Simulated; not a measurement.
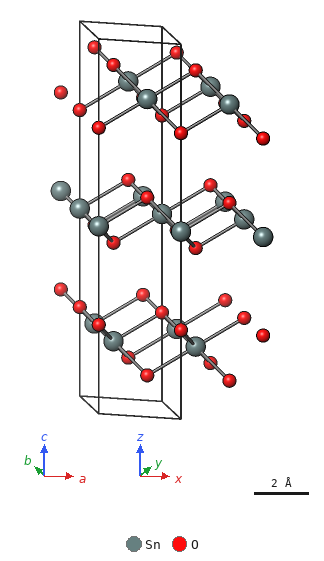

Energy scan for a crystal of SnO₂ (R-3m), in which the cell is strained equally along x and y and separately along z, with the atoms kept at their fractional coordinates. x, y and z are the Cartesian axes of the input. The picture shows the reference cell. The picture is a ball-and-stick view of the conventional cell (3 times the calculation's cell), repeated 2 × 2 × 1 with one cell outlined, seen slightly off an axis. Lengths and directions refer to the drawn axes.

Method: DFT r2SCAN, scalar-relativistic, plane waves, PAW. Set-up: plane-wave cutoff 500 eV; k-point mesh 12 × 12 × 12; occupations gaussian; smearing width 0.05 eV; no spin polarisation. Energies (free energies at the smearing named) are counted from the cell as listed in its source, which wasn't relaxed.

Input file:
```yaml
crystal:
  lattice:
    - [1.6170930752, 0.9336291223, 4.800592584]
    - [-1.6170930752, 0.9336291223, 4.800592584]
    - [0.0, -1.8672582446, 4.800592584]
  atoms:
    - { symbol: Sn, position: [0.5, 0.5, 0.5] }
    - { symbol: O, position: [0.23717, 0.23717, 0.23717] }
    - { symbol: O, position: [0.76283, 0.76283, 0.76283] }
basis:
  ecutwfc: 500
kpoints:
  mp_grid: { grid: [12, 12, 12] }
hamiltonian:
  xc: r2scan
scf:
  occupations: { method: gaussian, width: 0.05 }
output:
  forces: true
  stress: true
  eigenvalues: true
  write_density: true
  write_potential: true
  elf: true
  volumetric_format: npy
```

Run as
```bash
dft run input.yaml --threads 1 --pin off --max-ram 2560MiB --backend cpu --events-out ev --progress --plain --runs-dir out
```

Give the energy at each point on a grid with rows −0.080, −0.040, 0.000, 0.040, 0.080 and columns −0.080, −0.040, 0.000, 0.040, 0.080 (strain along x and y; strain along z).

Rows: strain along x and y; columns: strain along z; values in meV/atom.

|  | −0.080 | −0.040 | 0.000 | 0.040 | 0.080 |
| --- | --- | --- | --- | --- | --- |
| −0.080 | 348 | 267 | 212 | 182 | 175 |
| −0.040 | 63 | 29 | 16 | 21 | 44 |
| 0.000 | −14 | −15 | 0 | 29 | 72 |
| 0.040 | 56 | 78 | 112 | 156 | 212 |
| 0.080 | 224 | 263 | 309 | 364 | 426 |

In pairs of (strain along x and y; strain along z): the lowest computed point lies at (0.000, −0.040) (−15 meV/atom), the highest at (0.080, 0.080) (426 meV/atom). The valley is tilted: raising the in-plane strain is made harder by raising the strain along z (cross term 0.51 of the geometric mean of the two curvatures). Over the ranges scanned the energy rises more along the first axis, the in-plane strain. The pressure runs from −24.4 GPa at (0.080, 0.080) to 55.3 GPa at (−0.080, −0.080).

As a map, interpolated between the computed points (dots):

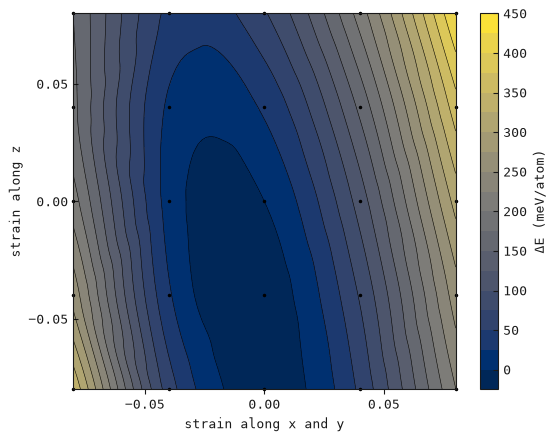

Time and hardware: 25 of the runs behind this (r2SCAN single point; inputs of 3 atoms) took 9.6 to 37 s of wall time each (median 13 s), on one thread of Intel Xeon Platinum 8259CL (Skylake/Cascade Lake) or Intel Xeon at 2.7 GHz. The hosts were shared with other jobs. The program was a development build.
